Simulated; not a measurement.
```
Co O
1.0
     3.20444    0.00000    0.00000
    -1.60222    2.77513    0.00000
     0.00000    0.00000   15.39883
Co O
6 6
Direct
  0.66667 0.33333 0.33282
  0.33333 0.66667 0.66615
  0.00000 0.00000 0.99949
  0.33333 0.66667 0.16616
  0.00000 0.00000 0.49949
  0.66667 0.33333 0.83282
  0.33333 0.66667 0.04216
  0.00000 0.00000 0.37550
  0.66667 0.33333 0.70883
  0.66667 0.33333 0.20886
  0.33333 0.66667 0.54219
  0.00000 0.00000 0.87553
```

Space group R3m; a structure from a database of computed crystals, not necessarily the ambient phase; computed pressure about −10 GPa in this cell; spin-polarised.

These are results of DFT PBEsol, scalar-relativistic, plane waves, PAW, not measurements.

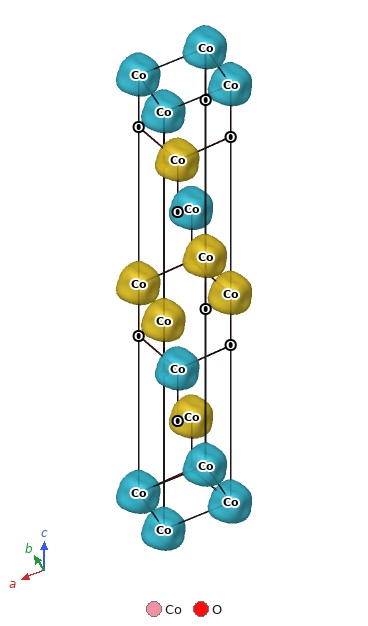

CoO. Isosurfaces of the magnetisation density (up minus down) at +0.3 (yellow) and −0.3 e/Å³ (cyan), seen at an oblique angle. Sticks mark near contacts.

Where is the spin, and how is it ordered?

The spin density sits on Co: +2.0 μB (×3) and −2.0 μB (×3) in one cell of 12 atoms, with smaller moments on other sites: O (±0.15 μB): antiferromagnetic in this solution, which needn't be the ground state, with some nearest magnetic neighbours parallel and some opposed. The cell of the calculation (4 atoms) carries 0.0 μB of net spin moment.

Timing: a run of the PBEsol single point behind this (4 atoms in its input) needed 5 min of wall time on one thread of Intel Xeon at 2.7 GHz, with a peak memory of 1.6 GiB. The command was `dft run input.yaml --threads 1 --pin off --max-ram 2560MiB --backend cpu --events-out ev --progress --plain --runs-dir out`. The host was shared, so the time is rough. The program was a development build.
